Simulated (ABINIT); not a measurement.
# TiClO (Pmmn) in ABINIT: reference runs

Reference runs on TiClO: the cell as given.

All numbers are computed with ABINIT 10.8.3 (patched build); they aren't measurements. Logs are shortened: lines on timing, memory, paths and dates and some standing lists are left out, and cuts for length are marked. The log counts tension as positive stress, the text compression.

**Experimental background.**

“Unusual quasi-one-dimensional electron dispersions in the spin-1/2 quantum magnet TiOCl”, 2005, arxiv:cond-mat/0506203 quotes, for a bulk crystal of TiClO: band gap 2 eV (optical).

The runs below are set against these values where they give the same quantity.

### Step 1. The structure

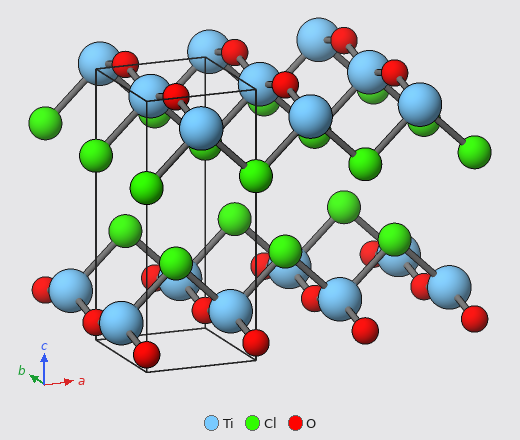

The structure, seen slightly off an axis (titanium blue, chlorine green, oxygen red).

### Step 2. Single point, PBEsol

Input file run.abi:

```
# Pseudopotentials
pp_dirpath "./"
pseudos "Ti.GGA_PBE-JTH.xml, Cl.GGA_PBE-JTH.xml, O.GGA_PBE-JTH.xml"

# Structure
acell 6.3872743012 7.1620620123 15.1745007807
rprim
     1.0000000000     0.0000000000     0.0000000000
     0.0000000000     1.0000000000     0.0000000000
     0.0000000000     0.0000000000     1.0000000000
ntypat 3
znucl 22 17 8
natom 6
typat 1 1 2 2 3 3
xcart
     3.1936371506     0.0000000000    13.3232116855
     0.0000000000     3.5810310062     1.8512890953
     0.0000000000     0.0000000000    10.3186605309
     3.1936371506     3.5810310062     4.8558402498
     0.0000000000     0.0000000000     0.9863425507
     3.1936371506     3.5810310062    14.1881582300
chkprim 0
chksymtnons 0
tolsym 1.0e-6

# Plane-wave basis
ecut 680.284656 eV
pawecutdg 47.0
pawxcdev 0

# k points
kptopt 1
ngkpt 8 7 4
nshiftk 1
shiftk 0.0 0.0 0.0

# Exchange and correlation
ixc -116133

# Bands and occupations
nband 30
occopt 3
tsmear 0.05 eV

# SCF cycle
nstep 100
tolvrs 1.0e-9

# Output
iomode 3
prtwf 0
prtden 0
prteig 0
prtebands 0
```

Potentials or basis: JTH PAW PBE v2.0.

Command:

```bash
mpirun --bind-to none -np 4 abinit run.abi > log 2>&1
```

run.abo:

```text
.Version 10.8.3 of ABINIT
 Symmetries : space group Pm m n (# 59); Bravais oP (primitive ortho.)
================================================================================
 Values of the parameters that define the memory need of the present run
     intxc =       0    ionmov =       0      iscf =      17    lmnmax =      18
     lnmax =       6     mgfft =      72  mpssoang =       3    mqgrid =    4684
     natom =       6  nloc_mem =       2    nspden =       1   nspinor =       1
    nsppol =       1      nsym =       8    n1xccc =       1    ntypat =       3
    occopt =       3   xclevel =       2
       mpw =        4164          nfft =       77760          nkpt =          60
Pmy_natom=         2
 PAW method is used; the additional fine FFT grid is defined by:
   mgfftf=        96    nfftf =    184320
================================================================================
================================================================================

--------------------------------------------------------------------------------
------------- Echo of variables that govern the present computation ------------
--------------------------------------------------------------------------------
 -outvars: echo values of preprocessed input variables --------
            acell      6.3872743012E+00  7.1620620123E+00  1.5174500781E+01 Bohr
              amu      4.78800000E+01  3.54527000E+01  1.59994000E+01
          chkprim           0
      chksymtnons           0
             ecut      2.50000000E+01 Hartree
                       outvar_i_n : Printing only first  50 k-points.
              ixc     -116133
                       outvar_i_n : Printing only first  50 k-points.
         kptrlatt        8    0    0      0    7    0      0    0    4
          kptrlen      5.01344341E+01
            natom           6
            nband          30
            ngfft          30      36      72
          ngfftdg          40      48      96
             nkpt          60
            nstep         100
             nsym           8
           ntypat           3
                       prtocc : prtvol=0, do not print more k-points.
           occopt           3
        pawecutdg      4.70000000E+01 Hartree
         pawxcdev           0
           prtden           0
        prtebands           0
           prteig           0
            prtwf           0
          spgroup          59
           tolsym      1.00000000E-06
           tolvrs      1.00000000E-09
           tsmear      1.83746611E-03 Hartree
            typat      1  1  2  2  3  3
           useylm           1
                       outvars : Printing only first  50 k-points.
           xangst      1.6899999988E+00  1.3229361486E-11  7.0503399952E+00
                       0.0000000000E+00  1.8949999987E+00  9.7965999936E-01
                       0.0000000000E+00  1.3229361486E-11  5.4603999963E+00
                       1.6899999988E+00  1.8949999987E+00  2.5695999983E+00
                       0.0000000000E+00  1.3229361486E-11  5.2194999965E-01
                       1.6899999988E+00  1.8949999987E+00  7.5080499949E+00
            xcart      3.1936371506E+00  2.4999870029E-11  1.3323211685E+01
                       0.0000000000E+00  3.5810310062E+00  1.8512890953E+00
                       0.0000000000E+00  2.4999870029E-11  1.0318660531E+01
                       3.1936371506E+00  3.5810310062E+00  4.8558402499E+00
                       0.0000000000E+00  2.4999870029E-11  9.8634255075E-01
                       3.1936371506E+00  3.5810310062E+00  1.4188158230E+01
             xred      5.0000000000E-01  3.4905967006E-12  8.7800000000E-01
                       0.0000000000E+00  5.0000000000E-01  1.2200000000E-01
                       0.0000000000E+00  3.4905967006E-12  6.8000000000E-01
                       5.0000000000E-01  5.0000000000E-01  3.2000000000E-01
                       0.0000000000E+00  3.4905967006E-12  6.5000000000E-02
                       5.0000000000E-01  5.0000000000E-01  9.3500000001E-01
            znucl       22.00000   17.00000    8.00000

================================================================================

 chkinp: Checking input parameters for consistency.

================================================================================
== DATASET  1 ==================================================================

--- !DatasetInfo
iteration_state: {dtset: 1, }
dimensions: {natom: 6, nkpt: 60, mband: 30, nsppol: 1, nspinor: 1, nspden: 1, mpw: 4164, }
cutoff_energies: {ecut:  25.0, pawecutdg:  47.0, }
electrons: {nelect:   5.00000000E+01, charge:   0.00000000E+00, occopt:   3.00000000E+00, tsmear:   1.83746611E-03, }
meta: {optdriver: 0, ionmov: 0, optcell: 0, iscf: 17, paral_kgb: 0, }
...

 Real(R)+Recip(G) space primitive vectors, cartesian coordinates (Bohr,Bohr^-1):
 R(1)=  6.3872743  0.0000000  0.0000000  G(1)=  0.1565613  0.0000000  0.0000000
[... 133 lines left out ...]
       0.000000000000      0.000000000003      0.680000000005
       0.500000000000      0.500000000003      0.320000000002
       0.000000000000      0.000000000003      0.065000000000
       0.500000000000      0.500000000003      0.935000000006
 rms dE/dt=  2.0974E-01; max dE/dt=  5.4297E-01; dE/dt below (all hartree)
    1      -0.000000000000      0.000000000000     -0.542974406037
    2       0.000000000000      0.000000000000      0.542974406037
    3       0.000000000000      0.000000000000      0.306820439389
    4       0.000000000000     -0.000000000000     -0.306820439389
    5       0.000000000000      0.000000000000      0.083390935773
    6       0.000000000000      0.000000000000     -0.083390935773

 cartesian coordinates (angstrom) at end:
    1      1.68999999884420     0.00000000001323     7.05033999522011
    2      0.00000000000000     1.89499999871926     0.97965999936138
    3      0.00000000000000     0.00000000001323     5.46039999631859
    4      1.68999999884420     1.89499999871926     2.56959999826290
    5      0.00000000000000     0.00000000001323     0.52194999964674
    6      1.68999999884420     1.89499999871926     7.50804999493476

 cartesian forces (hartree/bohr) at end:
    1      0.00000000000000    -0.00000000000000     0.03578202761883
    2     -0.00000000000000    -0.00000000000000    -0.03578202761883
    3     -0.00000000000000    -0.00000000000000    -0.02021947501422
    4     -0.00000000000000     0.00000000000000     0.02021947501422
    5     -0.00000000000000    -0.00000000000000    -0.00549546485767
    6     -0.00000000000000    -0.00000000000000     0.00549546485767
 frms,max,avg= 1.3821806E-02 3.5782028E-02   0.000E+00  0.000E+00  0.000E+00 h/b

 cartesian forces (eV/Angstrom) at end:
    1      0.00000000000000    -0.00000000000000     1.83998583990326
    2     -0.00000000000000    -0.00000000000000    -1.83998583990326
    3     -0.00000000000000    -0.00000000000000    -1.03972720922195
    4     -0.00000000000000     0.00000000000000     1.03972720922195
    5     -0.00000000000000    -0.00000000000000    -0.28258816491659
    6     -0.00000000000000    -0.00000000000000     0.28258816491659
 frms,max,avg= 7.1074582E-01 1.8399858E+00   0.000E+00  0.000E+00  0.000E+00 e/A
 length scales=  6.387274301200  7.162062012300 15.174500780700 bohr
              =  3.379999997688  3.789999997412  8.029999994529 angstroms
 Fermi (or HOMO) energy (hartree) =   0.20431   Average Vxc (hartree)=  -0.35398
 Eigenvalues (hartree) for nkpt=  60  k points:
 kpt#   1, nband= 30, wtk=  0.00446, kpt=  0.0000  0.0000  0.0000 (reduced coord)
  -1.93604   -1.93492   -1.07550   -1.07191   -1.06784   -1.06499   -1.06296   -1.06248
  -0.54849   -0.51966   -0.42657   -0.42316   -0.04814   -0.04762   -0.04658   -0.02364
   0.00401    0.00796    0.02324    0.03312    0.03874    0.04410    0.04973    0.06359
   0.18310    0.18975    0.19956    0.22129    0.25104    0.25682
      occupation numbers for kpt#   1
   2.00000    2.00000    2.00000    2.00000    2.00000    2.00000    2.00000    2.00000
   2.00000    2.00000    2.00000    2.00000    2.00000    2.00000    2.00000    2.00000
   2.00000    2.00000    2.00000    2.00000    2.00000    2.00000    2.00000    2.00000
   1.99998    1.99927    1.86000    0.00019    0.00000    0.00000
 prteigrs : prtvol=0 or 1, do not print more k-points.

--- !EnergyTerms
iteration_state     : {dtset: 1, }
comment             : Components of total free energy in Hartree
kinetic             :  4.36189734776609E+01
hartree             :  8.30616820253776E+01
xc                  : -2.15533697225606E+01
Ewald energy        : -8.32411306913558E+01
psp_core            :  5.01197227209525E+00
local_psp           : -2.14509120881176E+02
PAW spherical_terms :  7.70149423647924E+00
internal            : -1.79909499283479E+02
'-kT*entropy'       : -1.90046331992010E-03
total_energy        : -1.79911399746799E+02
total_energy_eV     : -4.89563858856523E+03
...

--- !EnergyTermsDC
iteration_state     : {dtset: 1, }
comment             : '"Double-counting" decomposition of free energy'
band_energy         : -2.40543438436214E+01
Ewald energy        : -8.32411306913558E+01
psp_core            :  5.01197227209525E+00
xc_dc               : -7.99686767084282E+01
PAW spherical_terms :  2.34267996291883E+00
internal            : -1.79909499008391E+02
'-kT*entropy'       : -1.90046331992010E-03
total_energy_dc     : -1.79911399471711E+02
total_energy_dc_eV  : -4.89563858107972E+03
...

--- !EnergyTermsWithPAWCore
iteration_state     : {dtset: 1, }
comment             : 'Components of total free energy, including PAW core contributions'
Total energy        : -2.77773444346751E+03
Total energy DC     : -2.77773444319242E+03
Total energy (eV)   : -7.55860048299595E+04
Total energy DC (eV): -7.55860048224740E+04
...

 Cartesian components of stress tensor (hartree/bohr^3)
  sigma(1 1)=  1.60251092E-04  sigma(3 2)=  0.00000000E+00
  sigma(2 2)=  9.24251599E-05  sigma(3 1)=  0.00000000E+00
  sigma(3 3)= -7.95663988E-05  sigma(2 1)=  0.00000000E+00

-Cartesian components of stress tensor (GPa)         [Pressure= -1.6977E+00 GPa]
- sigma(1 1)=  4.71474989E+00  sigma(3 2)=  0.00000000E+00
- sigma(2 2)=  2.71924209E+00  sigma(3 1)=  0.00000000E+00
- sigma(3 3)= -2.34092427E+00  sigma(2 1)=  0.00000000E+00

== END DATASET(S) ==============================================================
================================================================================

 -outvars: echo values of variables after computation  --------
            acell      6.3872743012E+00  7.1620620123E+00  1.5174500781E+01 Bohr
           etotal     -1.7991139947E+02
            fcart      4.9402037115E-31 -0.0000000000E+00  3.5782027619E-02
                      -4.9402037115E-31 -0.0000000000E+00 -3.5782027619E-02
                      -0.0000000000E+00 -7.0492405466E-30 -2.0219475014E-02
                      -0.0000000000E+00  7.0492405466E-30  2.0219475014E-02
                      -0.0000000000E+00 -0.0000000000E+00 -5.4954648577E-03
                      -0.0000000000E+00 -0.0000000000E+00  5.4954648577E-03
           strten      1.6025109170E-04  9.2425159892E-05 -7.9566398826E-05
                       0.0000000000E+00  0.0000000000E+00  0.0000000000E+00
           xangst      1.6899999988E+00  1.3229361486E-11  7.0503399952E+00
                       0.0000000000E+00  1.8949999987E+00  9.7965999936E-01
                       0.0000000000E+00  1.3229361486E-11  5.4603999963E+00
                       1.6899999988E+00  1.8949999987E+00  2.5695999983E+00
                       0.0000000000E+00  1.3229361486E-11  5.2194999965E-01
                       1.6899999988E+00  1.8949999987E+00  7.5080499949E+00
             xred      5.0000000000E-01  3.4905967006E-12  8.7800000000E-01
                       0.0000000000E+00  5.0000000000E-01  1.2200000000E-01
                       0.0000000000E+00  3.4905967006E-12  6.8000000000E-01
                       5.0000000000E-01  5.0000000000E-01  3.2000000000E-01
                       0.0000000000E+00  3.4905967006E-12  6.5000000000E-02
                       5.0000000000E-01  5.0000000000E-01  9.3500000001E-01
 Calculation completed.
```

Run time: 2 min. Hardware: 4 MPI ranks of Intel Xeon 6975P-C (Granite Rapids), shared host; peak memory 0.72 GiB.

Results:

| Item | Value |
| --- | --- |
| Free energy | -4895.6386 eV |
| Pressure | -1.7 GPa |
| Largest force | 1.840 eV/Å |
| Band gap on the k mesh | none (metal or under the smearing width) |

Forces on the atoms (eV/Å):
```
Ti   0.000  0.000  1.840
Ti   0.000  0.000 -1.840
Cl   0.000  0.000 -1.040
Cl   0.000  0.000  1.040
O    0.000  0.000 -0.283
O    0.000  0.000  0.283
```

Levels at points of the mesh, in eV from the Fermi level:
```
           k point  band 23  band 24  band 25  band 26  band 27  band 28
(0.00, 0.00, 0.00)    -4.21    -3.83    -0.58    -0.40    -0.13     0.46
(0.50, 0.00, 0.00)    -4.26    -4.26     0.06     0.06     0.66     0.66
(0.00, 0.00, 0.50)    -4.38    -3.87    -0.55    -0.40    -0.15     0.46
(0.50, 0.00, 0.50)    -4.26    -4.26     0.07     0.07     0.67     0.67
```

Caveat: the PAW data sets were made with another functional, which shifts forces and pressure a little; the cell's inner coordinates are idealised or old, which leaves forces on the atoms; this functional lacks dispersion, which binds the layers, so pressure and spacing across them come out too large; semilocal functionals often make such compounds metallic where correlation or magnetic order opens a gap, which also shifts bond lengths; the atomic spheres overlap.

### Step 3. How close it comes

Step 2. A measured gap of TiClO is 2 eV (optical; quoted in “Unusual quasi-one-dimensional electron dispersions in the spin-1/2 quantum magnet TiOCl”, 2005, arxiv:cond-mat/0506203); the calculated 0.00 eV misses it by -2.00 eV. So large a miss can be the level of theory's own, or it may mean another phase, state or a wrong row. The value is that of PBEsol on a finite k mesh, which can miss the band edges, without temperature or zero-point motion. Semilocal functionals fall short of measured gaps as a rule.
